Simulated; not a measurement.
System: GaFe₃N, space group Pm-3m (No. 221).

The given structure:
```
CELL_PARAMETERS angstrom
3.72874 0.00000 0.00000
0.00000 3.72874 0.00000
0.00000 0.00000 3.72874
ATOMIC_POSITIONS crystal
Ga 0.50000 0.50000 0.50000
Fe 0.50000 0.00000 0.00000
Fe 0.00000 0.50000 0.00000
Fe 0.00000 0.00000 0.50000
N 0.00000 0.00000 0.00000
```

Computed with an electronic-structure code: several magnetic starts of one crystal ranked with cell and atoms relaxed in each order, signs over the magnetic atoms (u up, d down); plane-wave DFT of a periodic cell. Level: PBE.

cell charge 0 e; exact exchange fraction 0; dispersion correction none; potentials PAW default; wave cutoff 420 eV; k mesh 10x10x10; k shift none; occupation rule Gaussian; occupation width 0.1 eV.

What does the calculation give for the energy above the lowest of each magnetic start? The cases: non-magnetic; ferromagnetic.

Among these starts the lowest is ferromagnetic; non-magnetic is 29.5 meV/atom higher.

```tsv
magnetic start	energy above the lowest (meV/atom)	largest site moment (μB)	final order
non-magnetic	29.5	0.000	non-magnetic
ferromagnetic	0.0	1.669	ferromagnetic
```

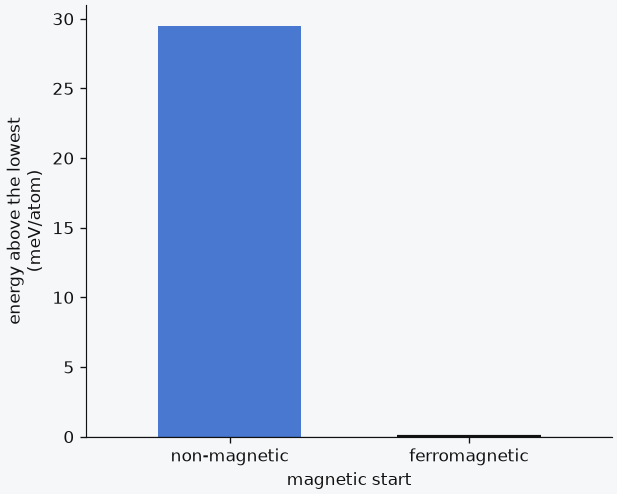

Run times: of two timed runs behind this (PBE cell relaxation; inputs of 5 atoms), the shorter took 22 s of wall time and the longer 90 s, on one thread of Arm Neoverse V2. Launch command: `dft run input.yaml --threads 1 --pin off --max-ram 2560MiB --backend cpu --events-out ev --progress --plain --runs-dir out`. The hosts were shared with other jobs. The program was a development build.
